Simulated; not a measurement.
Here is a crystal structure:

```
CELL_PARAMETERS angstrom
6.56304 0.00000 0.00000
0.00000 6.56304 0.00000
0.00000 0.00000 6.56304
ATOMIC_POSITIONS crystal
In 0.00000 0.00000 0.00000
Sb 0.25000 0.25000 0.25000
In 0.00000 0.50000 0.50000
Sb 0.25000 0.75000 0.75000
In 0.50000 0.00000 0.50000
Sb 0.75000 0.25000 0.75000
In 0.50000 0.50000 0.00000
Sb 0.75000 0.75000 0.25000
```

> Before looking at a picture, describe the arrangement of atoms.

The structure is one of InSb. It is face-centred cubic, space group F-43m (No. 216). Its structure type: zinc blende (sphalerite type). It has 8 atoms to the cell (4 In, 4 Sb). Each In atom has four Sb in a tetrahedral arrangement at 2.84 Å around it. About every Sb there are four In in a tetrahedral arrangement at 2.84 Å. The bonds build a three-dimensional framework.

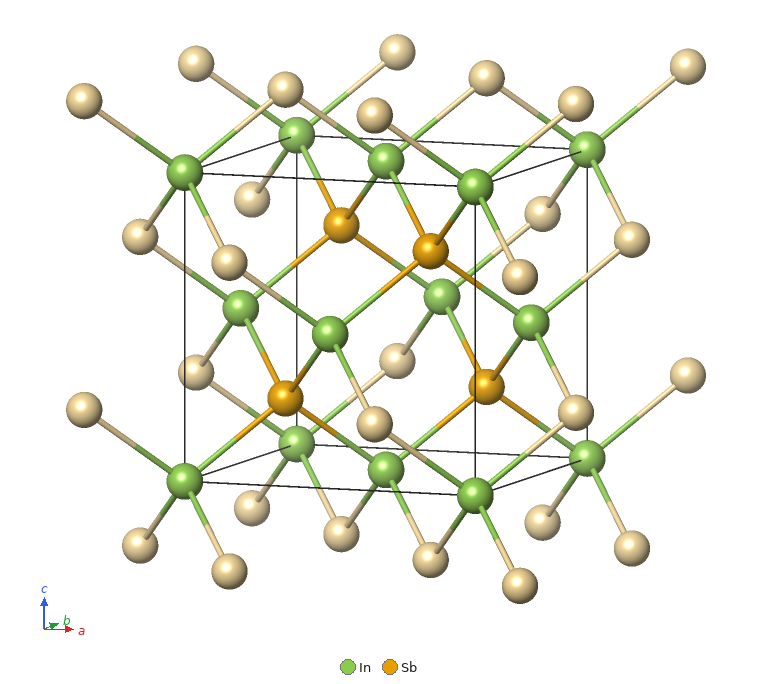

A ball-and-stick rendering, viewed slightly off an axis. The lines enclose the conventional unit cell; boundary atoms appear with their images. Outside the box, the atoms bonded to those within are drawn, in fainter colours.

It goes back to a structure based on an entry of the Crystallography Open Database. The cell was then strained or its atoms displaced on purpose. It was the input of a calculation with the program.

Time and hardware: the PBEsol single point behind this (2 atoms in its input) took 12 s of wall time on one thread of AMD EPYC 7R43 (Zen 3), with a peak memory of 0.45 GiB. Launch command: `dft run input.yaml --threads 1 --pin off --max-ram 3072MiB --backend cpu --events-out ev --progress --plain --runs-dir out`. The host was shared, so the time is rough. The program was a development build.
